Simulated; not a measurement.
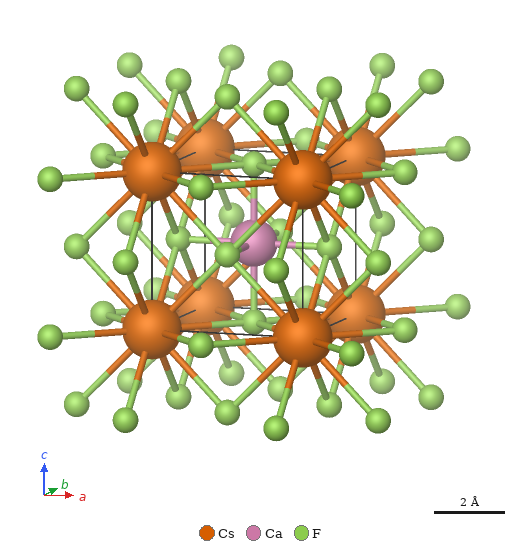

Reference structure: a crystal of CsCaF₃ (set up in Pm-3m). A ball-and-stick model of the cell of the calculation, seen slightly off an axis.

Level of theory: DFT PBE, scalar-relativistic, plane waves, PAW. (plane-wave cutoff 420 eV; k-point mesh 6 × 6 × 6; occupations gaussian; smearing width 0.02 eV; no spin polarisation)

Change: Equal strain along all axes, +6.0 %, is applied. Symmetry leaves the atoms no freedom, so this is a single point.

### What is the effect?

Near-neighbour distances before and after: Cs–F 3.238 → 3.432 Å, Ca–F 2.290 → 2.427 Å. The space group stays Pm-3m (No. 221). It costs 72.6 meV per atom. Pressure: 0.0 GPa before, −5.4 GPa after. All forces vanish by symmetry. The gap on the k-mesh: 6.93 eV before, 5.95 eV after.

The changed structure in the same view:

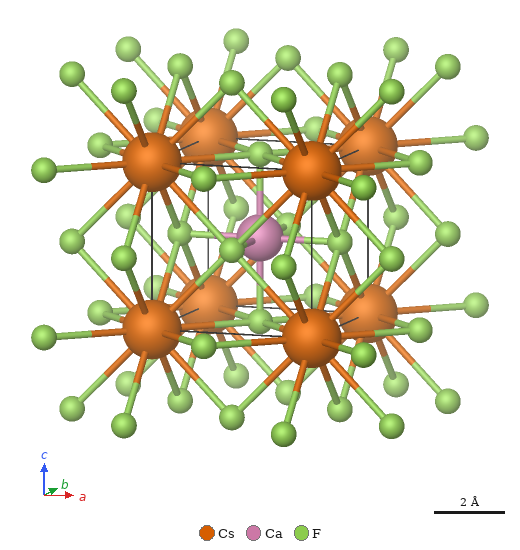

Run times: of two of the runs behind this (PBE single point; inputs of 5 atoms), the shorter took 2.1 s of wall time and the longer 2.6 s, on one thread of AMD EPYC 7R43 (Zen 3) or Intel Xeon Platinum 8375C (Ice Lake). The hosts were shared with other jobs. The program was a development build.
